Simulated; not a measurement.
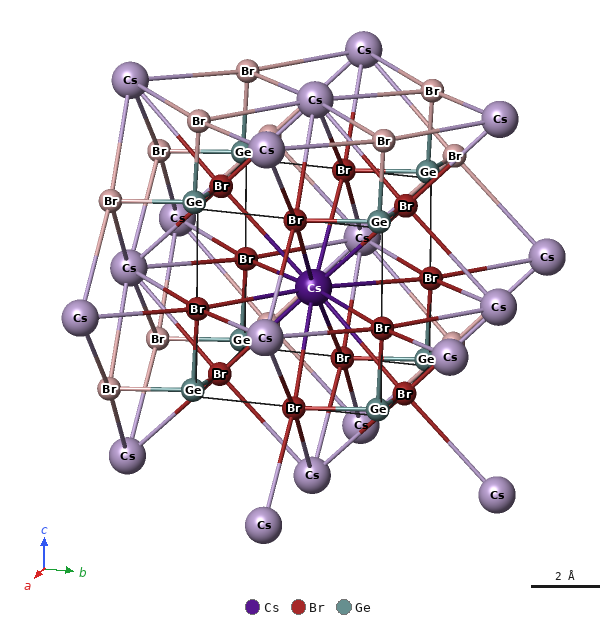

We look at a ball-and-stick model of the crystal slightly off an axis. Atoms at the boundary of the unit cell (the box) are drawn once for each face, edge or corner they touch. Neighbours across the faces are drawn wherever a bond reaches them, in fainter colours.

CsGeBr3, a = 5.735 Å, b = 5.687 Å, c = 5.711 Å, α = 91.67°, β = 91.69°, γ = 88.32°. It is a distorted form of a primitive cubic structure, space group Pm-3m (No. 221) within 0.60 Å: cubic perovskite. Origin of the cell: a structure listed in the Materials Project. The cell was then strained or its atoms displaced on purpose. A calculation with the program used it as input.

This one geometry was computed with an electronic-structure code (DFT, plane waves, PAW) at three levels of theory: PBE, r2SCAN and HSE06. It was relaxed with r2SCAN and then strained.

> How does the band gap change with the level of theory?

PBE: a gap of 1.37 eV, direct; r2SCAN: a gap of 1.66 eV, direct; HSE06: a gap of 2.00 eV, direct.

> Collect the results in a table.

| level | cutoff (eV) | k-mesh of the run's cell | gap (eV) | pressure (GPa) |
| --- | --- | --- | --- | --- |
| PBE | 420 | 4×4×4 | 1.37 | 0.8 |
| r2SCAN | 500 | 4×4×4 | 1.66 | 0.0 |
| HSE06 | 420 | 4×4×4 | 2.00 | 0.3 |

Gaps are taken on the k-mesh, the band path or extra points of each run.

Wall-clock times with 5 atoms in the input: PBE single point, 2.7 s; r2SCAN single point, 6.4 s; HSE06 single point, 3.3 min. They ran on 4 threads of AMD EPYC 9R45 (Zen 5). Launch command: `dft run input.yaml --threads 4 --pin off --max-ram 4608MiB --backend cpu --events-out ev --progress --plain --runs-dir out`. Each time covers all that its run computed. The hosts were shared with other jobs. The program was a development build.
